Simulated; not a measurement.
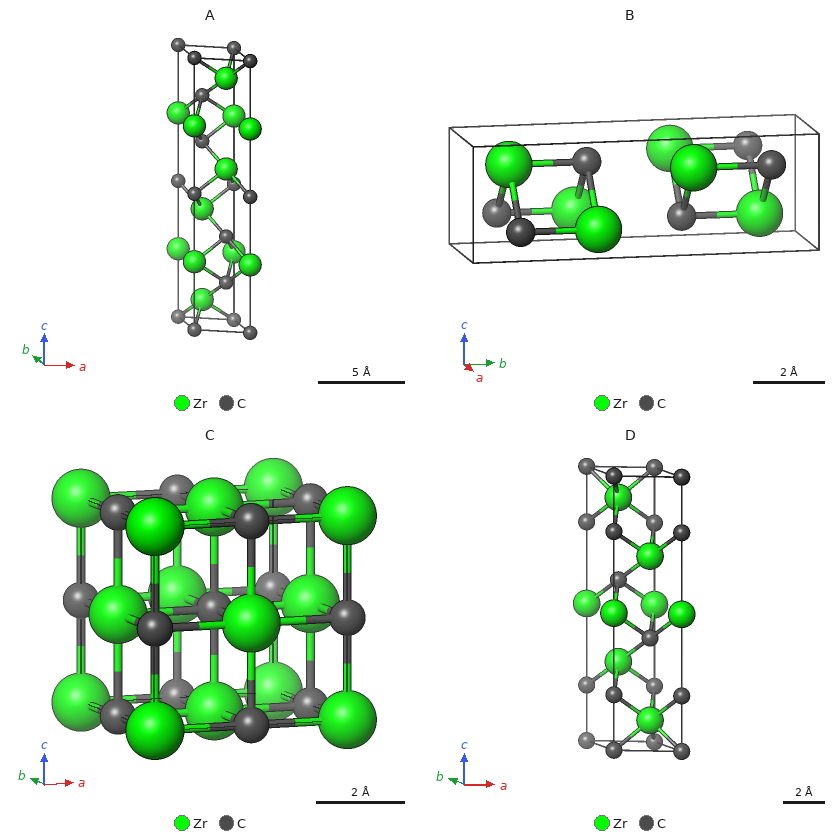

Four structures of ZrC, each relaxed to rest (conventional cells in solid outline, small ones repeated, each panel with its own scale). Method: DFT PBE, scalar-relativistic, plane waves, PAW, without spin polarisation.

### What are the structures shown?

A: 12 atoms a cell on a primitive hexagonal lattice, P6_3/mmc; B: 8 atoms a cell on a base-centred orthorhombic lattice, Cmcm; C: rock salt (NaCl type), Fm-3m; D: 10 atoms a cell on a primitive hexagonal lattice, P-3m1.

### Rank them by energy, lowest first.

C, then A (+67 meV/atom), D (+85 meV/atom) and B (+464 meV/atom), energies at zero smearing.

### Collect the results in a table.

| panel | structure | E − E(lowest) (meV/atom) | volume (Å³/atom) | gap (eV) |
| --- | --- | --- | --- | --- |
| C | Fm-3m | 0 | 13.0 | metal |
| A | P6_3/mmc | 67 | 13.1 | metal |
| D | P-3m1 | 85 | 13.1 | metal |
| B | Cmcm | 464 | 13.7 | metal |

Some of these may be structure types tried for this composition rather than known phases, and the most stable form need not be among them. Gaps are taken on the k-mesh, the band path or extra points of each run.

Wall-clock times: PBE cell relaxation (3 runs, 4 to 12 atoms), 7.5 s to 2.3 min each; PBE single point (10 atoms), 2.4 min. They ran on one thread of Arm Neoverse V1 or Intel Xeon 6975P-C (Granite Rapids). Each time covers all that its run computed. The hosts were shared, and the program was a development build.
